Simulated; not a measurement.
**Energy of La$_{2}$O$_{3}$ along an even scaling of the cell**

System: La$_{2}$O$_{3}$ (P-62m, 5 atoms in the cell).
Method: Kohn-Sham DFT of a periodic cell, PBEsol, all-electron LAPW, scalar-relativistic, no spin polarisation.

The 7 runs differ only in the geometry, by an even scaling of the cell at fixed fractional positions. The structure derives from a Materials Project entry.

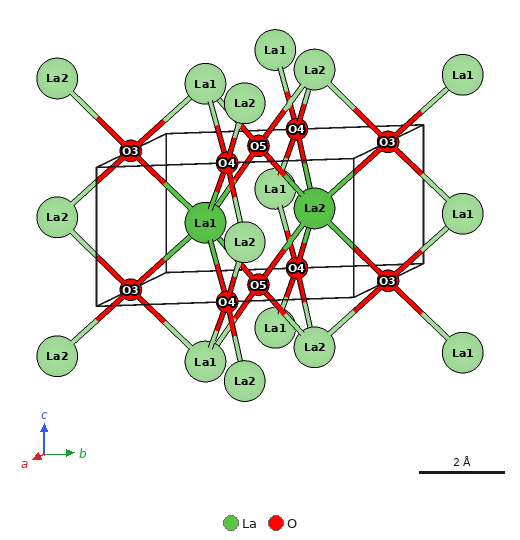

Figure 1. The structure of run 4 (ball-and-stick view of the cell of the calculation, seen slightly off an axis; neighbours outside the cell are drawn fainter; atoms are numbered from 1 in the order of the input).

## Input of run 4
```yaml
crystal:
  lattice:
    - [6.2667802772, 0.0, 0.0]
    - [-3.1333901386, 5.42719092, 0.0]
    - [0.0, 0.0, 3.299766]
  atoms:
    - { symbol: La, position: [0.6666666667, 0.3333333333, 0.5] }
    - { symbol: La, position: [0.3333333333, 0.6666666667, 0.5] }
    - { symbol: O, position: [0.50801399, 0.0, 0.0] }
    - { symbol: O, position: [0.0, 0.50801399, 0.0] }
    - { symbol: O, position: [0.49198601, 0.49198601, 0.0] }
kpoints:
  mp_grid: { grid: [5, 5, 8] }
scf:
  occupations: { method: fermi_dirac, width: 0.05 }
hamiltonian:
  xc: pbesol
  pseudopotentials: { kind: all_electron, lapw: { basis_error: 0.002 } }
output:
  forces: true
  stress: true
  eigenvalues: true
```

Command:
```bash
dft run input.yaml --threads 4 --pin off --max-ram 14336MiB --backend cpu --events-out ev --progress --plain --runs-dir out
```

Lattice vectors (Å) and fractional positions of run 4:
```
   6.266780    0.000000    0.000000
  -3.133390    5.427191    0.000000
   0.000000    0.000000    3.299766
La  0.666667  0.333333  0.500000
La  0.333333  0.666667  0.500000
O   0.508014  0.000000  0.000000
O  -0.000000  0.508014  0.000000
O   0.491986  0.491986  0.000000
```

Run 6 differs from it as follows:
```diff
-    - [6.2667802772, 0.0, 0.0]
-    - [-3.1333901386, 5.42719092, 0.0]
-    - [0.0, 0.0, 3.299766]
+    - [6.3492473695, 0.0, 0.0]
+    - [-3.1746236848, 5.4986095169, 0.0]
+    - [0.0, 0.0, 3.3431889533]
```

## Results, with one run withheld

```csv
run,volume per atom (Å³),"free energy per atom, from the lowest run given (meV)",pressure (GPa),gap on the mesh (eV)
1,21.099,18.40,5.76,1.10
2,21.548,5.86,3.25,1.23
3,21.997,0.00,0.99,1.35
4,22.446,0.15,−1.04,1.46
5,22.895,5.70,−2.87,1.56
6,23.344,?,?,?
7,23.792,30.84,−5.98,1.74
```

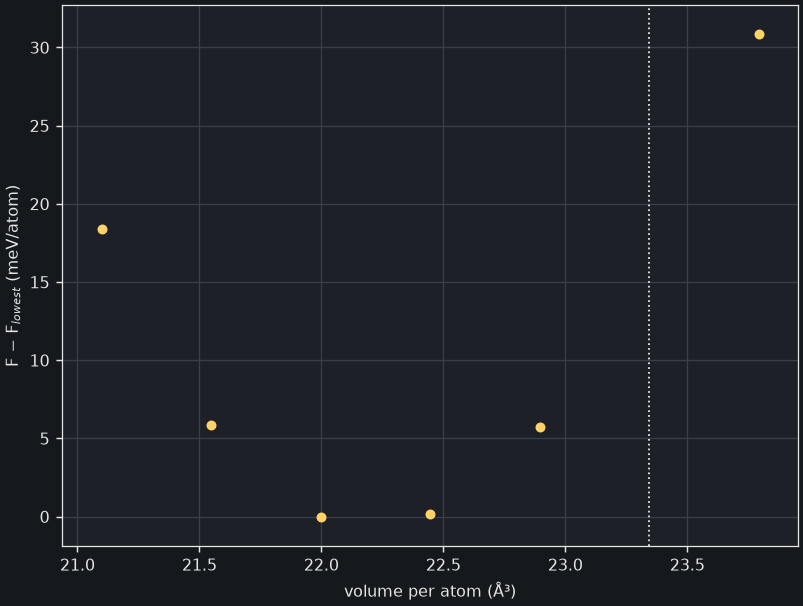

Figure 2. Free energy per atom of the runs given; the dotted line marks run 6.

Estimate the energy of run 6 from the others.

A cubic polynomial in V^(−2/3) (the Birch–Murnaghan form), fitted to the 6 runs given, misses them by under 0.01 meV per atom. With x = V^(−2/3) − 0.12634 Å⁻², it reads F = −0.58642 − 450.53 x + 9.7985e+05 x² + 1.0292e+06 x³ (meV per atom). At run 6 it gives 16.10 meV per atom, and the run itself gives 16.09. The slope of the fit gives a pressure −dF/dV of −4.52 GPa there, and the run prints −4.51 GPa. The fit has its minimum at 22.208 Å³ per atom, where V d²F/dV² gives 101 GPa. Cell shape and fractional positions are held, so this is the stiffness under even scaling; the relaxed bulk modulus wasn't computed. The gap on the mesh goes, without turning, from 1.10 eV in run 1 to 1.74 eV in run 7; run 6 has 1.65 eV. These are gaps of this functional on this mesh, which can miss the band edges; they aren't the measured gap.

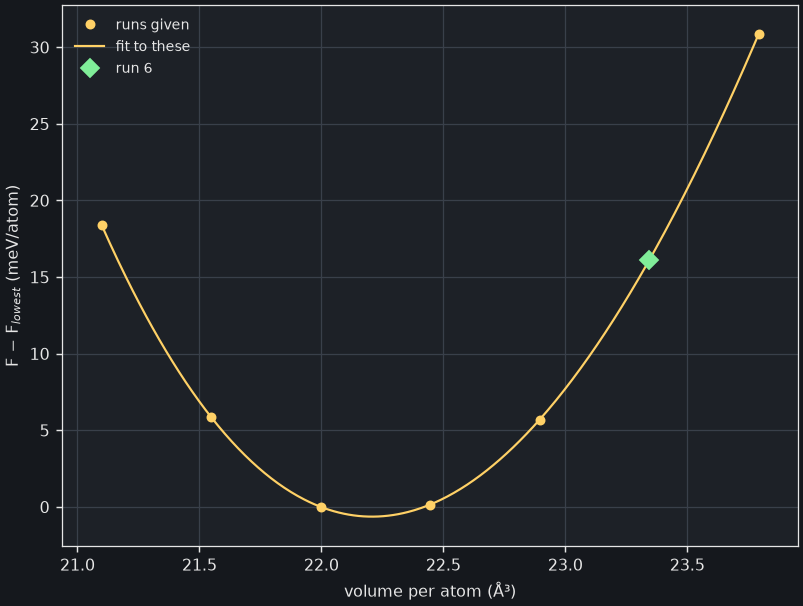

Figure 3. The fit and the withheld run.

## Output, shortened to warnings, some set-up lines, iterations and results (run 6)
```
Basis set: ecut = 228.68433409559296 eV, 915 PW (Γ), exchange–correlation at level 2
Symmetry: 12 space group operations
k-points: 25 of 200 (time reversal used)
Initial density: superposition of atomic densities (chi_scale 0.1, normalization cell, long waves kept (reshape's long-wave potential 0.01 eV rms))
[...]
SCF iter   1: F=—  HF=-468179.399885 eV  |F-HF|=—  |Δ(HF+E_count)|=         —  Δρ=7.25e-2  dr2=1.08e1  ethr=1.43e-2  ⟨swp⟩=2.0  Hψ=8039  notcnv=0
SCF iter   2: F=—  HF=-468175.141771 eV  |F-HF|=—  |Δ(HF+E_count)|=    4.26e0  Δρ=3.10e-2  dr2=2.19e0  ethr=1.43e-2  ⟨swp⟩=3.0  Hψ=3963  notcnv=0
SCF iter   3: F=—  HF=-468172.717893 eV  |F-HF|=—  |Δ(HF+E_count)|=    2.42e0  Δρ=1.96e-2  dr2=9.93e-1  ethr=2.89e-3  ⟨swp⟩=3.6  Hψ=4293  notcnv=0
SCF iter   4: F=—  HF=-468172.558343 eV  |F-HF|=—  |Δ(HF+E_count)|=         —  Δρ=5.76e-3  dr2=7.13e-2  ethr=9.39e-5  ⟨swp⟩=2.0  Hψ=6525  notcnv=0
SCF iter   5: F=—  HF=-468172.503932 eV  |F-HF|=—  |Δ(HF+E_count)|=   5.44e-2  Δρ=2.54e-3  dr2=1.25e-2  ethr=9.39e-5  ⟨swp⟩=3.0  Hψ=4003  notcnv=0
SCF iter   6: F=—  HF=-468172.496108 eV  |F-HF|=—  |Δ(HF+E_count)|=   7.82e-3  Δρ=3.56e-4  dr2=2.22e-4  ethr=1.64e-5  ⟨swp⟩=3.0  Hψ=3968  notcnv=0
SCF iter   7: F=—  HF=-468172.496056 eV  |F-HF|=—  |Δ(HF+E_count)|=   5.21e-5  Δρ=5.08e-5  dr2=5.30e-6  ethr=2.93e-7  ⟨swp⟩=3.0  Hψ=3865  notcnv=0
SCF iter   8: F=—  HF=-468172.496072 eV  |F-HF|=—  |Δ(HF+E_count)|=   1.57e-5  Δρ=1.85e-5  dr2=7.11e-7  ethr=6.97e-9  ⟨swp⟩=3.0  Hψ=3766  notcnv=0
SCF iter   9: F=-468172.496071 eV  HF=-468172.496071 eV  |F-HF|=3.73e-9  |Δ(HF+E_count)|=   3.05e-7  Δρ=1.07e-6  dr2=2.47e-9  ethr=9.36e-10  ⟨swp⟩=3.0  Hψ=3847  notcnv=0
SCF 1 converged in 9 iterations: F = -468172.496071 eV  dr2 = 2.47e-9
SCF converged after 9 iterations
Free energy (F): -468172.496071 eV
Harris-Foulkes:  -468172.496071 eV  (|F-HF|=3.73e-9)
Internal energy: -468172.496071 eV  (E = F + TS)
E sigma→0 (E₀):  -468172.496071 eV
Fermi energy:    8.233582 eV
--- Per-component energies (eV) ---
  E_band       = -5043.682695
  E_kinetic    = 499540.064833
  E_xc         = -11600.143352
  E_electrostatic = -956112.417552  (all electrons and nuclei)
  E_smearing   = -0.000000  (= −TS)
  E_closure    = 0.000000  (closes the sum)
  E_atoms      = -468130.244083  (free atoms, spherical and without spin; not in F)
  Σ components = -468172.496071   (vs F -468172.496071, Δ=0.00e0)
  Basis errors (estimates in eV, not in F): energy 9.9e-4 per atom: plane waves 9.1e-4 (5.5e-4 summed), levels above the bands 1.4e-33, relativity 1.2e-7, radial functions 8.2e-5, core shells 2.2e-7; eigenvalues (radial functions only) 4.3e-6; not estimated: angular momenta, meshes, grids; target …
--- Forces (eV/Å), atoms counted from 1 ---
  atom   1  La     0.00000000    -0.00000000    -0.00000000
  atom   2  La     0.00000000    -0.00000000    -0.00000000
  atom   3  O     -0.07916181    -0.00000000     0.00000000
  atom   4  O      0.03958090    -0.06855614    -0.00000000
  atom   5  O      0.03958090     0.06855614    -0.00000000
  max |Σ_I F_I| component: 6.94e-18 eV/Å
--- Stress (GPa, compression-positive) ---
       -2.657379      -0.000000       0.000000
       -0.000000      -2.657379       0.000000
        0.000000       0.000000      -8.209121
  P = ⅓ Tr σ = -4.5080 GPa (-45.080 kbar)
```

Cost: 7 timed runs behind this (PBEsol single point; inputs of 5 atoms) needed 18 to 22 s of wall time each (median 19 s), on 4 threads of Intel Xeon at 2.7 GHz. The hosts were shared, so the times are rough. The program was a development build.
